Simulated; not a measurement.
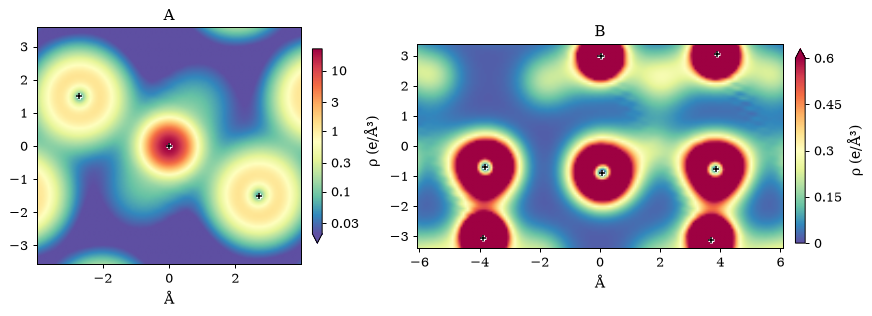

The valence pseudo-density of 2 systems, each on a plane through atoms (crosses mark nuclei in the plane).

Computed with DFT r2SCAN, scalar-relativistic, plane waves, PAW.

System 1: Ga₂S₃, the (010) plane of the conventional cell. Space group Cc; computed pressure about −2 GPa in this cell.

```
CELL_PARAMETERS angstrom
11.43677 0.00000 0.05713
0.00000 6.54950 0.00000
-3.71092 0.00000 6.08336
ATOMIC_POSITIONS crystal
Ga 0.04123 0.40224 0.12669
Ga 0.54123 0.90224 0.12669
Ga 0.04123 0.59776 0.62669
Ga 0.54123 0.09776 0.62669
Ga 0.20071 0.93520 0.11649
Ga 0.70071 0.43520 0.11649
Ga 0.20071 0.06480 0.61649
Ga 0.70071 0.56480 0.61649
S 0.00005 0.09171 0.97945
S 0.50005 0.59171 0.97945
S 0.00005 0.90829 0.47945
S 0.50005 0.40829 0.47945
S 0.33784 0.91396 0.49994
S 0.83784 0.41396 0.49994
S 0.33784 0.08604 0.99994
S 0.83784 0.58604 0.99994
S 0.16946 0.58888 0.01025
S 0.66946 0.08888 0.01025
S 0.16946 0.41112 0.51025
S 0.66946 0.91112 0.51025
```

System 2: CrBr₂, the (010) plane of the conventional cell. Space group C2/m; a cell that goes back to a database of computed crystals (as listed there, or changed since), not necessarily the ambient phase; spin-polarised.

> Which map belongs to which system?

Panel A is system 2, CrBr₂: the plane holds Cr and Br. Panel B is system 1, Ga₂S₃: the plane holds Ga and S. Ga–S (2.34 Å): ρ is about 0.56 e/Å³ halfway.

Wall time of the runs: r2SCAN cell relaxation (3 atoms), 2 min; r2SCAN single point (10 atoms), 7.7 min. They ran on 2 threads of Arm Neoverse V2. Launch command: `dft run input.yaml --threads 2 --pin off --max-ram 5120MiB --backend cpu --events-out ev --progress --plain --runs-dir out`. The times give a sense of scale, and aren't a controlled comparison. The hosts were shared, so the times are rough. The program was a development build.
